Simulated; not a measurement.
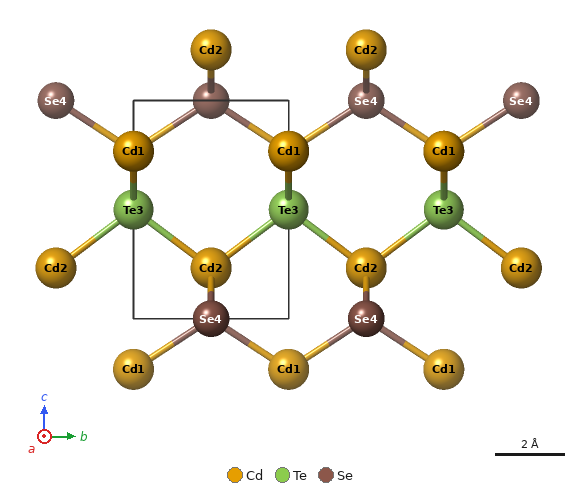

Starting structure of a crystal of Cd$_{2}$TeSe (set up in P-4m2). Style: ball-and-stick. Shown: the cell of the calculation, repeated 1 × 2 × 1 with one cell outlined, along the a axis.

The calculation used DFT PBE, scalar-relativistic, plane waves, PAW.

The input:
```yaml
crystal:
  lattice:
    - [4.49985266, 0.0, 0.0]
    - [0.0, 4.49985266, 0.0]
    - [0.0, 0.0, 6.32643318]
  atoms:
    - { symbol: Cd, position: [0.5, 0.0, 0.76768488] }
    - { symbol: Cd, position: [0.0, 0.5, 0.23231509] }
    - { symbol: Te, position: [0.0, 0.0, 0.5] }
    - { symbol: Se, position: [0.5, 0.5, 0.0] }
basis:
  ecutwfc: 420
kpoints:
  mp_grid: { grid: [8, 8, 6] }
hamiltonian:
  xc: pbe
scf:
  occupations: { method: gaussian, width: 0.02 }
output:
  forces: true
  stress: true
  eigenvalues: true
relax:
  adjacent_minimum: "off"
  f_tol: 0.01
  max_steps: 80
  cell: { stress_tol: 0.05 }
```

Command:
```bash
dft run input.yaml --threads 1 --pin off --max-ram 2048MiB --backend cpu --events-out ev --progress --plain --runs-dir out
```

Q: Where does the relaxation end?

A: The largest moves relative to the cell, 0.005 Å, are those of Cd1 and Cd2. Cd2 goes along +c. Te and Se stay in place. The volume changes by +2.8 %, with a = b 4.500 → 4.538 Å (+0.9 %), c 6.326 → 6.393 Å (+1.1 %). Among the contacts that change: Cd1–Se4 2.687 → 2.714 Å, Cd1–Te3 2.816 → 2.839 Å. The space group stays P-4m2 (No. 115). The energy falls by 3.0 meV per atom in 2 accepted moves (3 points after the start). The largest force component goes from 0.011 to 0.0054 eV/Å. The pressure goes from 1.12 to −0.03 GPa. The SCF was repeated once at an unchanged geometry on a basis and grid sized afresh for the cell, which shifted the energy by 0.2 meV per atom at most. The run took 58 s on 1 thread of Intel(R) Xeon(R) 6975P-C (Granite Rapids), with other jobs on the host, peak memory 0.6 GiB.

Step by step:

```
step  E − E(0), meV/atom  largest force component, eV/Å  pressure, GPa  volume, Å³/atom                      note
   0                0.00                         0.0108           1.12           32.025                          
   1               -2.06                         0.0304          -0.48           33.308                          
   2               -2.79                         0.0053          -0.02           32.918                          
   3               -2.98                         0.0054          -0.03           32.918  same geometry, new basis
```

The end point in the same view:

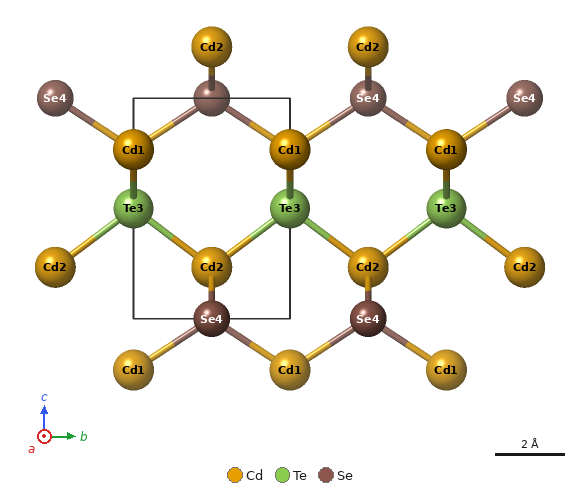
